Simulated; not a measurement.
**Geometry relaxation of C$_{7}$H (part 1 of 5)**

System: C$_{7}$H (slab, 8 atoms in the cell).
Method: DFT PBE+D3(BJ), scalar-relativistic, plane waves, PAW.

The structure derives from a Materials Project entry. The run did not end well. The input holds or restrains some coordinates. It belongs to a series of runs on one base structure; here: CH put at a hollow C-C site.

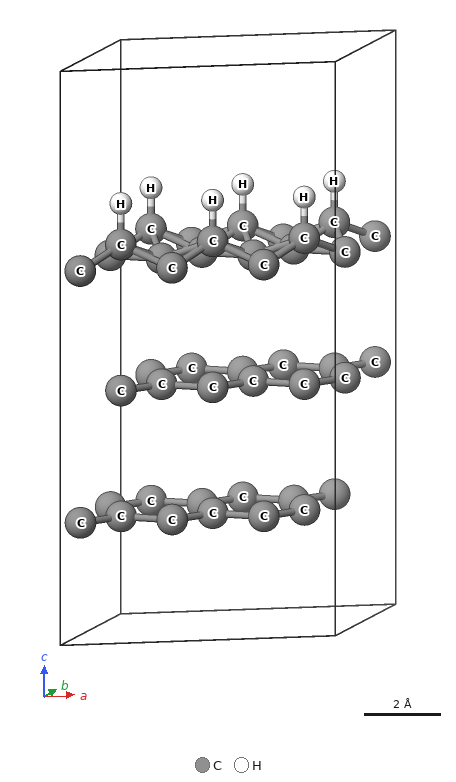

Figure 1. The input geometry (ball-and-stick view of the 3 × 2 repeat of the cell, with the vacuum cut short, seen slightly off an axis). An atom can appear more than once, as a periodic image.

What the run reported

| quantity | value |
| --- | --- |
| outcome | stopped at the time limit |
| hardware | 1 thread of Intel Xeon @ 2.50GHz (Skylake/Cascade Lake), 32 GiB of memory available, shared host |
| wall time | 10 min |
| peak memory | 0.6 GiB |

What went wrong

The run was cut off by its time limit, so the output is incomplete. Notes on the run: starting moments were lost or changed.

Input file
```yaml
crystal:
  lattice:
    - [2.4649373942, 0.0, 0.0]
    - [1.2324826688, 2.1346903355, 0.0]
    - [0.0, 0.0, 26.848660793]
  atoms:
    - { symbol: C, position: [0.1656238015, 0.1656238015, 0.3165893474] }
    - { symbol: C, position: [0.4989565371, 0.4989565371, 0.3166180141] }
    - { symbol: C, position: [0.4979139708, 0.4979139708, 0.442254668] }
    - { symbol: C, position: [0.8312467065, 0.8312467065, 0.4422833347] }
    - { symbol: C, position: [0.8302041402, 0.8302041402, 0.5679199886] }
    - { symbol: C, position: [0.1635368758, 0.1635368758, 0.5679486553] }
    - { symbol: C, position: [0.496870508, 0.496870508, 0.5880613903], spin: 1.0 }
    - { symbol: H, position: [0.496870508, 0.496870508, 0.6290317764] }
basis:
  ecutwfc: 420
kpoints:
  mp_grid: { grid: [12, 12, 1] }
hamiltonian:
  xc: pbe
  dispersion: d3bj
scf:
  occupations: { method: gaussian, width: 0.05 }
output:
  forces: true
  eigenvalues: true
  populations: true
  write_density: true
  write_potential: true
  elf: true
  volumetric_format: npy
magnetization:
  spin_polarized: true
relax:
  adjacent_minimum: "off"
  f_tol: 0.03
  max_steps: 70
  constraints: [{ sites: [0, 1] }]
efield:
  axis: 3
  dipole_correction: true
  ramp_width: 0.04
```

Run as:
```bash
dft run input.yaml --threads 1 --pin off --max-ram 2560MiB --backend cpu --events-out ev --progress --plain --runs-dir out
```

What the program printed
```
Engine: dft, x86_64-unknown-linux-gnu
Pseudopotentials: kind: paw
Pseudopotential: C, paw, valence charge 4, recommended cutoff 420 eV (normal), C.paw
Pseudopotential: H, paw, valence charge 1, recommended cutoff 420 eV (normal), H.paw
Functional definition: PBE
  parameter kappa = 0.804
  parameter beta = 0.06672455060314922
  exchange = pbe_x(kappa = kappa, mu = beta*pi^2/3)
  correlation = pbe_c(beta = beta)
Crystal: 8 atoms, lattice volume = 141.274 Å³
Basis set: ecut = 420 eV, 2687 PW (Γ), exchange–correlation on 36×36×360 points (8 copies of the dense FFT grid, shifted against one another)
Bands: 23, of which v1, the nominal top of the filled ones, is band 15 counted from 1 (14 counted from 0)
Symmetry: 2 space group operations
k-points: 43 of 144 (time reversal used)
Non-local potential: C, projectors of the file, l = 0: 2, l = 1: 2, l = 2: 1
Non-local potential: H, projectors of the file, l = 0: 2, l = 1: 1
PAW form: soft (Blöchl's): semilocal exchange-correlation on the pseudo side does not see the compensation charge
PAW one-centre angular grid: C, 110 points (default); XC on 64 Gauss nodes
PAW one-centre angular grid: H, 110 points (default); XC on 64 Gauss nodes
Starting moments: Σ|m| = 1 μB on 1 of 8 sites
Initial wavefunctions: pseudopotential atomic-orbital guess
Functional: x = pbe(κ = 0.804, μ = 0.2195149727645171), c = pbe(β = 0.06672455060314922)
SCF iter   1: F=—  HF=-1762.697266 eV  |F-HF|=—  |Δ(HF+E_count)|=         —  Δρ=4.54e-2 (↑4.12e-2 ↓4.54e-2)  dr2=1.12e1  dr2_m=1.85e-1  M=0.353 μB ∫|m|=0.377 μB  β_m=0.30  ethr=3.10e-3  p=-0.000 e·Å  D=-5.01e-7 V/Å  ΔV_dip=0.00 eV  dr2_dipole=3.11e-2  V_vac-E_F(+/−)=8.51/8.51 eV  ⟨swp⟩=8.7  Hψ=12607  notcnv=0  defer=33
efield: sawtooth ramp at fractional position 0.9528 (placed from the atoms, in the widest stretch of the axis that holds none; the zero of the levels goes with the place), width 0.0400; the density the first Hamiltonian is built on has a dipole p = -0.000 e·Å; the dipole correction subtracts the counter field D = -5.01e-7 V/Å, which shifts the + side's vacuum level by +0.00 eV against the − side's; the planar-averaged density in the ramp window peaks in size at 1.6e-6 e/Å³
preconditioner: auto → none  [insulator: Δε(μ)=0.123 eV  Ē_g=17.014 eV  σ=0.050 eV  W_gap=0.79  n_scr=16 (ndim 8)  ℏωp=16.5 eV  f_vac=0.563  D(μ)=0.34/eV (n_scr^D=4)  ε∞_Penn≈1.9]
SCF iter   2: F=—  HF=-1759.799881 eV  |F-HF|=—  |Δ(HF+E_count)|=    2.90e0  Δρ=2.77e-2 (↑2.62e-2 ↓2.77e-2)  dr2=3.16e0  dr2_m=1.68e-1  M=0.052 μB ∫|m|=0.126 μB  β_m=0.30  ethr=3.10e-3  p=0.066 e·Å  D=8.47e-2 V/Å  ΔV_dip=-2.27 eV  dr2_dipole=1.34e-1  V_vac-E_F(+/−)=2.80/5.07 eV  ⟨swp⟩=3.6  Hψ=5012  notcnv=0  defer=263  κ⁻¹=1.0e0(r=1)
SCF iter   3: F=—  HF=-1760.498095 eV  |F-HF|=—  |Δ(HF+E_count)|=   6.98e-1  Δρ=2.74e-2 (↑2.05e-2 ↓2.74e-2)  dr2=5.34e1  dr2_m=9.57e-2  M=0.030 μB ∫|m|=0.097 μB  β_m=0.30  ethr=3.10e-3  p=0.230 e·Å  D=2.95e-1 V/Å  ΔV_dip=-7.91 eV  dr2_dipole=2.50e1  V_vac-E_F(+/−)=0.70/8.61 eV  ⟨swp⟩=4.6  Hψ=4581  notcnv=0  defer=270  κ⁻¹=5.4e-2(r=2)
SCF iter   4: F=—  HF=-1759.162084 eV  |F-HF|=—  |Δ(HF+E_count)|=    1.34e0  Δρ=1.30e-2 (↑1.30e-2 ↓1.26e-2)  dr2=1.18e0  dr2_m=4.95e-2  M=0.020 μB ∫|m|=0.077 μB  β_m=0.30  ethr=3.10e-3  p=0.023 e·Å  D=2.99e-2 V/Å  ΔV_dip=-0.80 eV  dr2_dipole=3.56e-1  V_vac-E_F(+/−)=2.77/3.58 eV  ⟨swp⟩=3.1  Hψ=3789  notcnv=0  defer=274  κ⁻¹=2.8e-3(r=3)
SCF iter   5: F=—  HF=-1759.064418 eV  |F-HF|=—  |Δ(HF+E_count)|=   9.77e-2  Δρ=6.11e-3 (↑6.11e-3 ↓5.63e-3)  dr2=2.36e-1  dr2_m=2.48e-2  M=0.028 μB ∫|m|=0.066 μB  β_m=0.30  ethr=3.10e-3  p=0.039 e·Å  D=5.02e-2 V/Å  ΔV_dip=-1.35 eV  dr2_dipole=8.55e-2  V_vac-E_F(+/−)=1.63/2.98 eV  ⟨swp⟩=3.6  Hψ=4077  notcnv=0  defer=256  κ⁻¹=4.6e-4(r=4)
SCF iter   6: F=—  HF=-1759.061449 eV  |F-HF|=—  |Δ(HF+E_count)|=   2.97e-3  Δρ=4.05e-3 (↑4.05e-3 ↓3.66e-3)  dr2=1.41e-1  dr2_m=1.42e-2  M=0.021 μB ∫|m|=0.052 μB  β_m=0.30  ethr=8.15e-4  p=0.048 e·Å  D=6.19e-2 V/Å  ΔV_dip=-1.66 eV  dr2_dipole=6.78e-2  V_vac-E_F(+/−)=1.78/3.44 eV  ⟨swp⟩=1.7  Hψ=2580  notcnv=0  defer=250  κ⁻¹=2.8e-5(r=5)
SCF iter   7: F=—  HF=-1759.053969 eV  |F-HF|=—  |Δ(HF+E_count)|=   7.48e-3  Δρ=2.91e-3 (↑2.91e-3 ↓2.75e-3)  dr2=3.26e-2  dr2_m=9.57e-3  M=0.000 μB ∫|m|=0.038 μB  β_m=0.30  ethr=4.85e-4  p=0.071 e·Å  D=9.12e-2 V/Å  ΔV_dip=-2.45 eV  dr2_dipole=1.37e-2  V_vac-E_F(+/−)=1.46/3.91 eV  ⟨swp⟩=2.5  Hψ=2302  notcnv=0  defer=250  κ⁻¹=6.7e-6(r=6)
SCF iter   8: F=—  HF=-1759.054330 eV  |F-HF|=—  |Δ(HF+E_count)|=   3.61e-4  Δρ=2.20e-3 (↑2.20e-3 ↓1.95e-3)  dr2=2.22e-2  dr2_m=5.23e-3  M=0.000 μB ∫|m|=0.030 μB  β_m=0.30  ethr=1.12e-4  p=0.077 e·Å  D=9.81e-2 V/Å  ΔV_dip=-2.63 eV  dr2_dipole=1.04e-2  V_vac-E_F(+/−)=1.43/4.07 eV  ⟨swp⟩=2.2  Hψ=2866  notcnv=0  defer=260
Mixer restart at iter 8: flushing history
spin-set hold released at iteration 8 (site moments contracting): the magnetisation degrees of freedom join the quasi-Newton model from the next iteration; the mixer history was flushed
SCF iter   9: F=—  HF=-1759.082928 eV  |F-HF|=—  |Δ(HF+E_count)|=   2.86e-2  Δρ=2.15e-3 (↑1.93e-3 ↓2.15e-3)  dr2=3.31e-1  dr2_m=2.00e-3  M=0.043 μB ∫|m|=0.048 μB  β_m=0.33  ethr=7.64e-5  p=0.115 e·Å  D=1.47e-1 V/Å  ΔV_dip=-3.95 eV  dr2_dipole=1.29e-1  V_vac-E_F(+/−)=1.14/5.08 eV  ⟨swp⟩=3.4  Hψ=3224  notcnv=0  defer=259  κ⁻¹=1.0e0(r=1)
density mixer auto → broyden: no gap read (density of states about μ 0.52 of a free-electron gas's, 16 screened modes)
SCF iter  10: F=—  HF=-1759.053301 eV  |F-HF|=—  |Δ(HF+E_count)|=   2.96e-2  Δρ=1.43e-3 (↑1.43e-3 ↓1.31e-3)  dr2=3.30e-3  dr2_m=2.28e-3  M=0.007 μB ∫|m|=0.020 μB  β_m=0.34  ethr=7.64e-5  p=0.087 e·Å  D=1.12e-1 V/Å  ΔV_dip=-3.00 eV  dr2_dipole=3.83e-4  V_vac-E_F(+/−)=1.28/4.28 eV  ⟨swp⟩=3.3  Hψ=3809  notcnv=0  defer=258  κ⁻¹=3.6e-3(r=2)
SCF iter  11: F=—  HF=-1759.053527 eV  |F-HF|=—  |Δ(HF+E_count)|=   2.26e-4  Δρ=1.15e-3 (↑1.15e-3 ↓1.04e-3)  dr2=2.49e-3  dr2_m=1.47e-3  M=0.005 μB ∫|m|=0.016 μB  β_m=0.41  ethr=1.14e-5  p=0.088 e·Å  D=1.12e-1 V/Å  ΔV_dip=-3.02 eV  dr2_dipole=8.89e-4  V_vac-E_F(+/−)=1.23/4.25 eV  ⟨swp⟩=2.0  Hψ=2301  notcnv=0  defer=254  κ⁻¹=4.9e-4(r=3)
SCF iter  12: F=—  HF=-1759.055296 eV  |F-HF|=—  |Δ(HF+E_count)|=   1.77e-3  Δρ=6.98e-4 (↑5.95e-4 ↓6.98e-4)  dr2=2.36e-2  dr2_m=2.03e-4  M=0.007 μB ∫|m|=0.010 μB  β_m=0.32  ethr=8.59e-6  p=0.092 e·Å  D=1.18e-1 V/Å  ΔV_dip=-3.16 eV  dr2_dipole=8.84e-3  V_vac-E_F(+/−)=1.17/4.33 eV  ⟨swp⟩=2.3  Hψ=2576  notcnv=0  defer=252  κ⁻¹=3.5e-4(r=4)
SCF iter  13: F=—  HF=-1759.054991 eV  |F-HF|=—  |Δ(HF+E_count)|=   3.05e-4  Δρ=5.03e-4 (↑5.03e-4 ↓4.37e-4)  dr2=8.76e-3  dr2_m=1.57e-4  M=0.001 μB ∫|m|=0.006 μB  β_m=0.30  ethr=8.59e-6  p=0.088 e·Å  D=1.13e-1 V/Å  ΔV_dip=-3.03 eV  dr2_dipole=3.54e-3  V_vac-E_F(+/−)=1.18/4.21 eV  ⟨swp⟩=2.0  Hψ=2015  notcnv=0  defer=252  κ⁻¹=2.6e-4(r=5)
SCF iter  14: F=—  HF=-1759.055195 eV  |F-HF|=—  |Δ(HF+E_count)|=   2.04e-4  Δρ=4.44e-4 (↑4.18e-4 ↓4.44e-4)  dr2=1.69e-2  dr2_m=2.12e-5  M=0.001 μB ∫|m|=0.003 μB  β_m=1.13  ethr=8.59e-6  p=0.093 e·Å  D=1.19e-1 V/Å  ΔV_dip=-3.19 eV  dr2_dipole=6.97e-3  V_vac-E_F(+/−)=1.13/4.32 eV  ⟨swp⟩=1.8  Hψ=2608  notcnv=0  defer=247  κ⁻¹=2.1e-5(r=6)
SCF iter  15: F=—  HF=-1759.054674 eV  |F-HF|=—  |Δ(HF+E_count)|=   5.21e-4  Δρ=4.75e-5 (↑3.72e-5 ↓4.75e-5)  dr2=2.20e-5  dr2_m=6.37e-7  M=-0.001 μB ∫|m|=0.001 μB  β_m=0.30  ethr=8.59e-6  p=0.091 e·Å  D=1.17e-1 V/Å  ΔV_dip=-3.13 eV  dr2_dipole=5.81e-7  V_vac-E_F(+/−)=1.14/4.27 eV  ⟨swp⟩=1.5  Hψ=1863  notcnv=0  defer=247  κ⁻¹=8.2e-6(r=7)
SCF iter  16: F=—  HF=-1759.054671 eV  |F-HF|=—  |Δ(HF+E_count)|=   3.44e-6  Δρ=2.41e-5 (↑2.19e-5 ↓2.41e-5)  dr2=4.15e-6  dr2_m=3.85e-7  M=-0.000 μB ∫|m|=0.001 μB  β_m=1.20  ethr=7.60e-8  p=0.091 e·Å  D=1.16e-1 V/Å  ΔV_dip=-3.12 eV  dr2_dipole=1.28e-6  V_vac-E_F(+/−)=1.14/4.27 eV  ⟨swp⟩=27.9  Hψ=23139  notcnv=0  κ⁻¹=1.7e-6(r=8)
SCF iter  17: F=—  HF=-1759.054672 eV  |F-HF|=—  |Δ(HF+E_count)|=   5.74e-7  Δρ=9.02e-6 (↑9.02e-6 ↓9.01e-6)  dr2=1.23e-6  dr2_m=1.50e-8  M=-0.000 μB ∫|m|=0.000 μB  β_m=0.41  ethr=1.43e-8  p=0.091 e·Å  D=1.16e-1 V/Å  ΔV_dip=-3.12 eV  dr2_dipole=3.18e-7  V_vac-E_F(+/−)=1.14/4.27 eV  ⟨swp⟩=14.0  Hψ=15452  notcnv=0  κ⁻¹=5.4e-7(r=8)
SCF iter  18: F=—  HF=-1759.054672 eV  |F-HF|=—  |Δ(HF+E_count)|=   2.54e-7  Δρ=4.68e-6 (↑4.59e-6 ↓4.68e-6)  dr2=3.94e-7  dr2_m=1.10e-8  M=-0.000 μB ∫|m|=0.000 μB  β_m=0.30  ethr=4.25e-9  p=0.091 e·Å  D=1.16e-1 V/Å  ΔV_dip=-3.12 eV  dr2_dipole=1.59e-7  V_vac-E_F(+/−)=1.15/4.27 eV  ⟨swp⟩=14.3  Hψ=14678  notcnv=0  κ⁻¹=8.0e-8(r=8)
SCF iter  19: F=-1759.054672 eV  HF=-1759.054672 eV  |F-HF|=4.58e-8  |Δ(HF+E_count)|=   1.72e-7  Δρ=1.48e-6 (↑1.48e-6 ↓1.25e-6)  dr2=5.65e-8  dr2_m=4.04e-10  M=-0.000 μB ∫|m|=0.000 μB  ethr=1.36e-9  p=0.091 e·Å  D=1.16e-1 V/Å  ΔV_dip=-3.12 eV  dr2_dipole=2.03e-8  V_vac-E_F(+/−)=1.15/4.27 eV  ⟨swp⟩=11.7  Hψ=13862  notcnv=0
WARN: the starting moments were not kept: the SCF closed with an absolute magnetisation of 2.7e-5 μB, where they sum to 1 μB in size (1 site). That is at most 0.1 of that sum. Measured as dr2_m measures the in/out step, that magnetisation stands 2.7e-10 eV from none, at or under the dr2_threshold of 2.3e-5 eV: it is no larger than a step whose dr2_m would equal this threshold. The system may hold no moment; this SCF shows only that its start led to no more than that. To try another start: raise the starting moments (crystal.atoms[].spin, magnetization.per_species, magnetization.initial_magnetization, or on a non-collinear deck that types none of these the spinor_matrix: blocks that start its atoms; where the total moment is fixed, keep their sum and leave initial_magnetization as it is; typed ones take the place of any that the run laid by itself, positive ones on a crystal's lanthanoids without a Hubbard term where scf.initial_density.shell_occupations: [] is typed) or, if the notice of its spin-set hold's release reads "site moments contracting" or "site moments show no strong build", lengthen the hold (scf.mixing.spin_hold: { on: { confirm: 4 } }). Each may lead to a state that holds a moment. A second SCF, from the converged charge density, with the starting moments and any scf.initial_density.shell_occupations laid on it anew, would have followed, and was not run: the deck does not ask for one (magnetization.retry_lost_moments is false, the default). To let it run, set magnetization.retry_lost_moments: true and run the deck again, where that key's refused combinations let it; where memory then withholds it, that run's warning says so.
SCF 1 converged in 19 iterations: F = -1759.054672 eV  dr2 = 5.65e-8
  greatest PAW one-centre occupation: 0.695 electrons in one spin orbital (limit 2), on the C atom at site 6 (counted from 0), in its partial waves of l = 0
relax step   1: F+E_penalty+E_count = -1759.05467200 eV  Δ(F+E_penalty+E_count) = +0.000e0 eV  max|allowed force component| = 1.104e1 eV/Å  Δτ_max = 0.0000 Å  (19 SCF iters, dr2 threshold 2.25e-5 eV, accepted)
Initial density: handed on by an earlier stage of this run
Starting moments: Σ|m| = 1 μB on 1 of 8 sites; this step starts from the density that it was given
Initial wavefunctions: those handed on with the density
iter 1 solved again at ethr=1.45e-3 eV; its pass at ethr=3.10e-3 eV (dr2=4.19e-1 eV) is discarded
```
